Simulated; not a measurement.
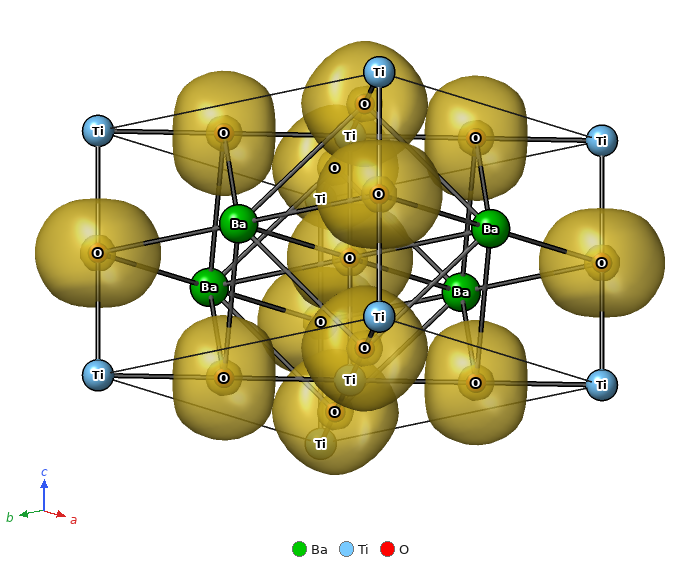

BaTiO₃. Isosurface of the electron localisation function at 0.6 (yellow), seen at an oblique angle. Core shells and regions of very low density are left out. Sticks mark near contacts.

Space group Cmmm; changed on purpose from its base cell (strain -0.0400 x Voigt [0, 0, 0, 1, 0, 0], atoms carried along); computed without spin polarisation.

Method: DFT r2SCAN, scalar-relativistic, plane waves, PAW.

Core electrons are frozen (PAW), and the valence fields are smoothed inside the atomic spheres.

```cif
data_structure
_symmetry_space_group_name_H-M 'P 1'
_symmetry_Int_Tables_number 1
_cell_length_a 5.5355
_cell_length_b 5.7614
_cell_length_c 3.9940
_cell_angle_alpha 90.000
_cell_angle_beta 90.000
_cell_angle_gamma 90.000
_cell_volume 127.38
loop_
_atom_site_label
_atom_site_type_symbol
_atom_site_fract_x
_atom_site_fract_y
_atom_site_fract_z
_atom_site_occupancy
Ba1 Ba 0.00000 0.50000 0.50000 1
Ba2 Ba 0.50000 0.00000 0.50000 1
Ti1 Ti 0.00000 0.00000 0.00000 1
Ti2 Ti 0.50000 0.50000 0.00000 1
O1 O 0.00000 0.00000 0.50000 1
O2 O 0.50000 0.50000 0.50000 1
O3 O 0.25000 0.25000 0.00000 1
O4 O 0.75000 0.75000 0.00000 1
O5 O 0.25000 0.75000 0.00000 1
O6 O 0.75000 0.25000 0.00000 1
```

> Describe the localisation domains.

The ELF exceeds this value in six regions wrapped around O (the valence shell of each), counted in one cell of 10 atoms. Regions shared between cells count once. Along the contacts the grid gives the following. Ti–O (2.00 Å): the ELF peaks at about 0.80 in the valence shell of O, 0.6 Å from its nucleus, and is about 0.20 at the midpoint (no localised pair shows between them). Ba–O (2.77 Å): the ELF is about 0.15 at the midpoint; an ionic contact with no shared pair.

Timing: the r2SCAN single point behind this (5 atoms in its input) took 34 s of wall time on one thread of AMD EPYC (Zen 3), with a peak memory of 0.6 GiB. Command: `dft run input.yaml --threads 1 --pin off --max-ram 2560MiB --backend cpu --events-out ev --progress --plain --runs-dir out`. The host was shared, so the time is rough. The program was a development build.
